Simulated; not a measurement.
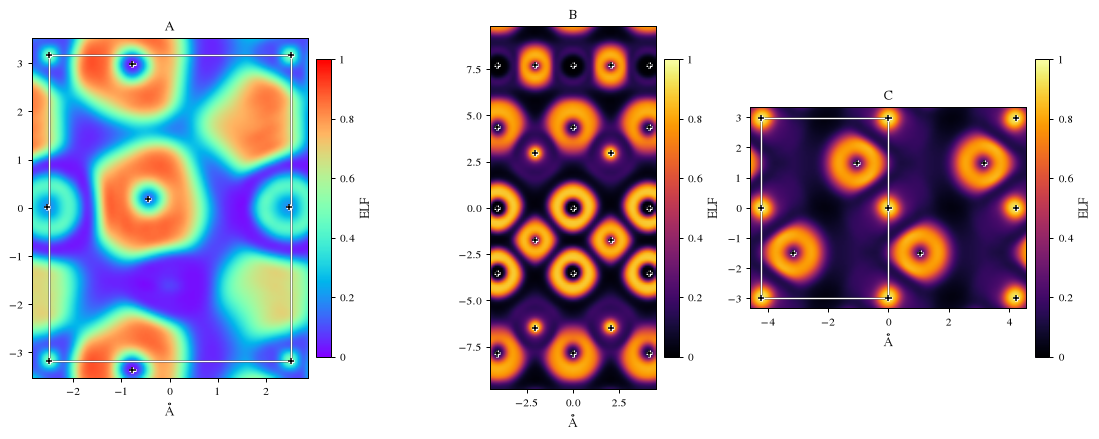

The electron localisation function of 3 systems, each on a plane through atoms (crosses mark nuclei in the plane).

These are results of an electronic-structure code, DFT PBEsol, scalar-relativistic, plane waves, PAW, not measurements.

System 1: Cu2O, the (11̄0) plane of the conventional cell. Space group Pn-3m; computed without spin polarisation.

```
Cu O
1.0
     4.22235    0.00000    0.00000
     0.00000    4.22235    0.00000
     0.00000    0.00000    4.22235
Cu O
4 2
Direct
  0.25000 0.25000 0.25000
  0.25000 0.75000 0.75000
  0.75000 0.75000 0.25000
  0.75000 0.25000 0.75000
  0.00000 0.00000 0.00000
  0.50000 0.50000 0.50000
```

System 2: Ba2ZnCu2Se2O2, the (010) plane of the conventional cell. Space group I4/mmm; a generated structure, not necessarily the stable one; computed without spin polarisation.

System 3: MgZnSi2N4, the (100) plane of the conventional cell. Space group P2₁; a generated structure, not necessarily the stable one.

```xyz
16
Lattice="-5.2508 -0.0018 0.0000 0.0000 0.0000 5.0184 0.0022 6.3453 0.0000" Properties=species:S:1:pos:R:3 pbc="T T T"
Zn   -4.8100    3.9455    4.9997
Zn   -0.4387    2.3981    2.4905
Mg   -3.0716    0.8050    2.4683
Mg   -2.1771    5.5386    4.9775
Si   -4.8670    0.8018    5.0122
Si   -0.3816    5.5418    2.5029
Si   -2.9992    3.9602    2.5045
Si   -2.2494    2.3834    5.0138
N    -5.0033    0.6292    1.7333
N    -0.2453    5.7144    4.2425
N    -2.9338    3.7751    4.2413
N    -2.3148    2.5684    1.7321
N    -4.6848    4.1329    2.0120
N    -0.5639    2.2107    4.5212
N    -3.1838    0.9717    4.5700
N    -2.0648    5.3719    2.0608
```

Question: Which map belongs to which system?

Answer: Panel A is system 3, MgZnSi2N4: the plane holds Mg, Si and N. Si–N (1.75 Å): the ELF peaks at about 0.90 between the atoms: a shared but strongly polarised pair. Panel B is system 2, Ba2ZnCu2Se2O2: the plane holds Ba, Zn, Cu, Se and O. Zn–O (2.06 Å): the ELF peaks at about 0.80 in the valence shell of O, 0.6 Å from its nucleus, and is about 0.20 at the midpoint (no localised pair shows between them). Panel C is system 1, Cu2O: the plane holds Cu and O. Cu–O (1.83 Å): the ELF peaks at about 0.85 in the valence shell of O, 0.6 Å from its nucleus, and is about 0.25 at the midpoint (no localised pair shows between them).

Run times: 3 timed runs behind this (inputs of 6 to 16 atoms) took 19 s to 1.9 min of wall time each, on 2 to 4 threads of various AMD EPYC and Arm Neoverse processors. Launch command of the longest: `dft run input.yaml --threads 4 --pin off --max-ram 10240MiB --backend cpu --events-out ev --progress --plain --runs-dir out`. The hosts were shared with other jobs. The program was a development build.
